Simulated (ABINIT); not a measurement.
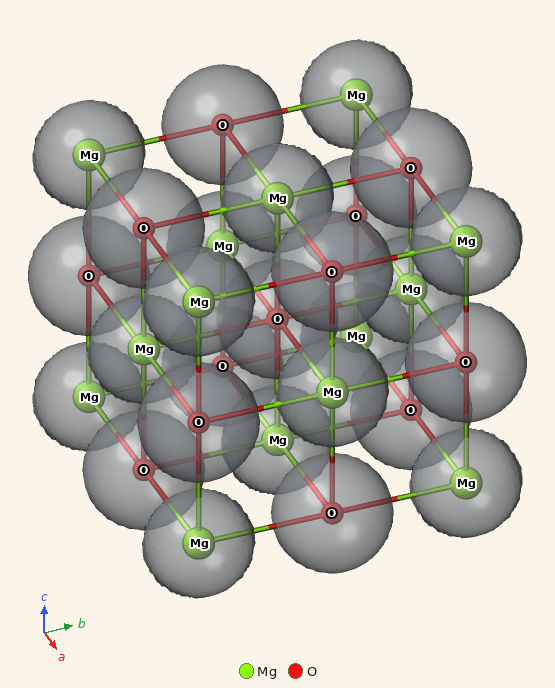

Figure 1: MgO. Isosurface of the valence pseudo-density at 0.6 e/Å³ (grey), seen at an oblique angle. Sticks mark near contacts.

Space group Fm-3m; a cell that goes back to a database of computed crystals (as listed there, or changed since), not necessarily the ambient phase; computed pressure about 2 GPa in this cell.

These are results of ABINIT, Kohn-Sham DFT of a periodic cell, PBEsol, JTH PAW PBE v2.0, not measurements.

The density is the valence pseudo-density of a PAW calculation; it isn't the true density close to the nuclei.

```yaml
crystal:
  lattice:
    - [4.19400, 0.00000, 0.00000]
    - [0.00000, 4.19400, 0.00000]
    - [0.00000, 0.00000, 4.19400]
  atoms:
    - { symbol: Mg, position: [0.00000, 0.00000, 0.00000] }
    - { symbol: Mg, position: [0.50000, 0.50000, 0.00000] }
    - { symbol: Mg, position: [0.50000, 0.00000, 0.50000] }
    - { symbol: Mg, position: [0.00000, 0.50000, 0.50000] }
    - { symbol: O, position: [0.50000, 0.00000, 0.00000] }
    - { symbol: O, position: [0.00000, 0.50000, 0.00000] }
    - { symbol: O, position: [0.00000, 0.00000, 0.50000] }
    - { symbol: O, position: [0.50000, 0.50000, 0.50000] }
```

How is the density connected at this value?

Answer. At this value the density breaks into separate islands; it holds about 80 % of the electrons treated as valence. It bridges none of the near contacts. It is pinched off along the sampled Mg–O (2.10 Å) contacts. On the grid the lowest density along these lines, outside the cores, is 0.27 e/Å³ (Mg–O, 2.10 Å).

Does the calculation give a band gap?

Answer. It is gapped, with a Kohn–Sham gap of 4.8 eV at the computed k-points (the band edges may lie off the mesh, which would make the gap smaller).

Run time: the PBEsol band structure behind this (2 atoms in its input) took 40 s of wall time on one thread of Arm Neoverse V2. The command was `abinit run.abi > log 2>&1`. The host was shared with other jobs.
